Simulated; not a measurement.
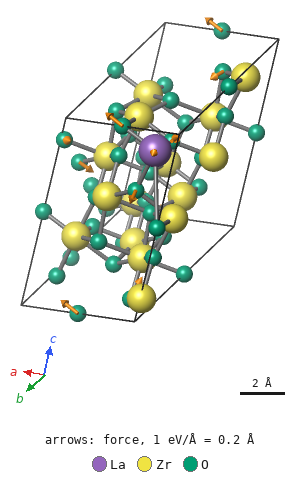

Starting geometry of a defect cell of composition LaZr$_{15}$O$_{32}$ (cell charge −1) with the computed forces as orange arrows. A ball-and-stick model of the cell of the calculation, reduced to other axes (origin shifted), seen from a free direction. Lengths and directions refer to the drawn axes.

Theory: DFT, PBE, plane-wave PAW, default files, scalar-relativistic.

Input file:
```yaml
crystal:
  lattice:
    - [-5.9964618041, 5.2023, 5.2551587544]
    - [4.3009381959, -5.2023, 5.2551587544]
    - [5.9964618041, 5.2023, -5.2551587544]
  atoms:
    - { symbol: La, position: [0.12435, 0.2426, 0.15795] }
    - { symbol: Zr, position: [0.62435, 0.7426, 0.15795] }
    - { symbol: Zr, position: [0.62435, 0.2426, 0.65795] }
    - { symbol: Zr, position: [0.12435, 0.7426, 0.65795] }
    - { symbol: Zr, position: [0.41535, 0.5074, 0.63175] }
    - { symbol: Zr, position: [0.91535, 0.0074, 0.63175] }
    - { symbol: Zr, position: [0.91535, 0.5074, 0.13175] }
    - { symbol: Zr, position: [0.41535, 0.0074, 0.13175] }
    - { symbol: Zr, position: [0.87565, 0.7574, 0.84205] }
    - { symbol: Zr, position: [0.37565, 0.2574, 0.84205] }
    - { symbol: Zr, position: [0.37565, 0.7574, 0.34205] }
    - { symbol: Zr, position: [0.87565, 0.2574, 0.34205] }
    - { symbol: Zr, position: [0.58465, 0.4926, 0.36825] }
    - { symbol: Zr, position: [0.08465, 0.9926, 0.36825] }
    - { symbol: Zr, position: [0.08465, 0.4926, 0.86825] }
    - { symbol: Zr, position: [0.58465, 0.9926, 0.86825] }
    - { symbol: O, position: [0.61755, 0.4641, 0.60245] }
    - { symbol: O, position: [0.11755, 0.9641, 0.60245] }
    - { symbol: O, position: [0.11755, 0.4641, 0.10245] }
    - { symbol: O, position: [0.61755, 0.9641, 0.10245] }
    - { symbol: O, position: [0.13835, 0.2859, 0.40345] }
    - { symbol: O, position: [0.63835, 0.7859, 0.40345] }
    - { symbol: O, position: [0.63835, 0.2859, 0.90345] }
    - { symbol: O, position: [0.13835, 0.7859, 0.90345] }
    - { symbol: O, position: [0.38245, 0.5359, 0.39755] }
    - { symbol: O, position: [0.88245, 0.0359, 0.39755] }
    - { symbol: O, position: [0.88245, 0.5359, 0.89755] }
    - { symbol: O, position: [0.38245, 0.0359, 0.89755] }
    - { symbol: O, position: [0.86165, 0.7141, 0.59655] }
    - { symbol: O, position: [0.36165, 0.2141, 0.59655] }
    - { symbol: O, position: [0.36165, 0.7141, 0.09655] }
    - { symbol: O, position: [0.86165, 0.2141, 0.09655] }
    - { symbol: O, position: [0.3389, 0.20785, 0.20045] }
    - { symbol: O, position: [0.8389, 0.70785, 0.20045] }
    - { symbol: O, position: [0.8389, 0.20785, 0.70045] }
    - { symbol: O, position: [0.3389, 0.70785, 0.70045] }
    - { symbol: O, position: [0.4926, 0.54215, 0.88105] }
    - { symbol: O, position: [0.9926, 0.04215, 0.88105] }
    - { symbol: O, position: [0.9926, 0.54215, 0.38105] }
    - { symbol: O, position: [0.4926, 0.04215, 0.38105] }
    - { symbol: O, position: [0.6611, 0.79215, 0.79955] }
    - { symbol: O, position: [0.1611, 0.29215, 0.79955] }
    - { symbol: O, position: [0.1611, 0.79215, 0.29955] }
    - { symbol: O, position: [0.6611, 0.29215, 0.29955] }
    - { symbol: O, position: [0.5074, 0.45785, 0.11895] }
    - { symbol: O, position: [0.0074, 0.95785, 0.11895] }
    - { symbol: O, position: [0.0074, 0.45785, 0.61895] }
    - { symbol: O, position: [0.5074, 0.95785, 0.61895] }
total_charge: -1
kpoints:
  mp_grid: { grid: [3, 3, 3] }
scf:
  occupations: { method: fermi_dirac, width: 0.01 }
hamiltonian:
  xc: pbe
  pseudopotentials: { kind: paw }
output:
  forces: true
  stress: true
  populations: true
  efg:
    quadrupole_moments_barn: { La: 0.206, Zr: -0.176, O: -0.02558 }
    contact_densities: true
relax:
  f_tol: 0.03
  max_steps: 40
```

Command:
```bash
dft run input.yaml --threads 4 --pin off --max-ram 8192MiB --backend cpu --events-out ev --progress --plain --runs-dir out
```

What follows when this structure is relaxed?

Answer. It isn't relaxed: the largest force vector, on O33, is 5.94 eV/Å. The final displacements follow the starting forces only in part (cosine between the two patterns 0.58). O38 moves most: 0.35 Å along [2 −1 3]. Largest moves by element: O 0.35 Å, La 0.11 Å, Zr 0.07 Å. The cell stays as it was. Some distances before and after: La1–O21 2.173 → 2.428 Å, La1–O46 2.158 → 2.411 Å, La1–O33 2.054 → 2.267 Å, La1–O38 2.064 → 2.237 Å. Bond angles that change, for instance: La1–O38–Zr6 145.2° → 133.5°, Zr9–O46–Zr14 145.2° → 154.2°, La1–O19–Zr15 132.8° → 124.0°. After 5 geometry steps the energy has fallen by 2.881 eV per cell of the calculation. The largest force component goes from 4.8 to 0.027 eV/Å. The run took 2.2 min on 4 threads of AMD EPYC 9R45 96-Core Processor (Zen 5), with other jobs on the host, peak memory 4.1 GiB.

Limits of the set-up: the cell is charged, on a uniform background, and energies carry no finite-size correction.
